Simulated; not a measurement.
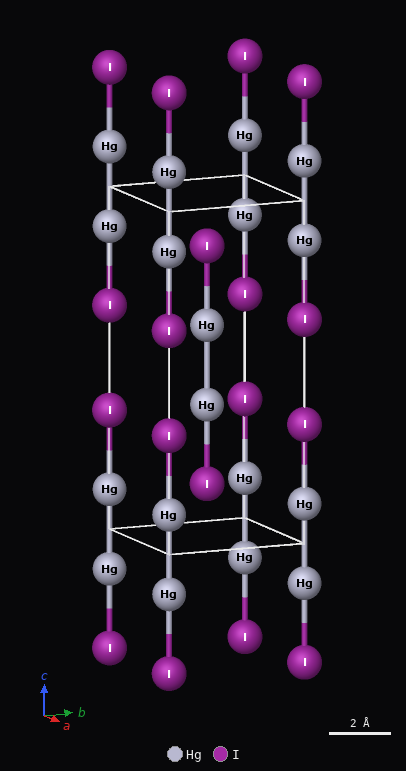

Drawn in the ball-and-stick manner and seen slightly off an axis. One conventional unit cell is outlined, and atoms on its boundary appear in each equivalent place. Finite groups of bonded atoms are drawn whole.

In words:

The material is HgI. It belongs to space group I4/mmm (No. 139) and has a body-centred tetragonal lattice. In the cell are 4 Hg, 4 I, which makes 4 formula units. Each Hg atom is coordinated by one I and one Hg in a linear arrangement (about 2.7 Å to I, 2.7 Å to Hg). Each I atom has one Hg at about 2.7 Å around it. The bonds build separate Hg2I2 groups.

Provenance: a structure as deposited in the Crystallography Open Database. Earlier steps of the study, as a rule a relaxation of our own, may have changed the cell and positions, so they can lie some per cent off the listed ones. It was run through an electronic-structure code as a DFT input.

At this level of theory the run's own cell isn't at rest (force components up to 0.9 eV/Å), so its distances can differ from those at equilibrium, the more so the softer the solid.

The run behind this (4 atoms in its input) took 56 s (wall time) on one thread of Arm Neoverse V1, with a peak memory of 0.76 GiB. The command was `dft run input.yaml --threads 1 --pin off --max-ram 4096MiB --backend cpu --events-out ev --progress --plain --runs-dir out`. The host was shared, and the program was a development build.
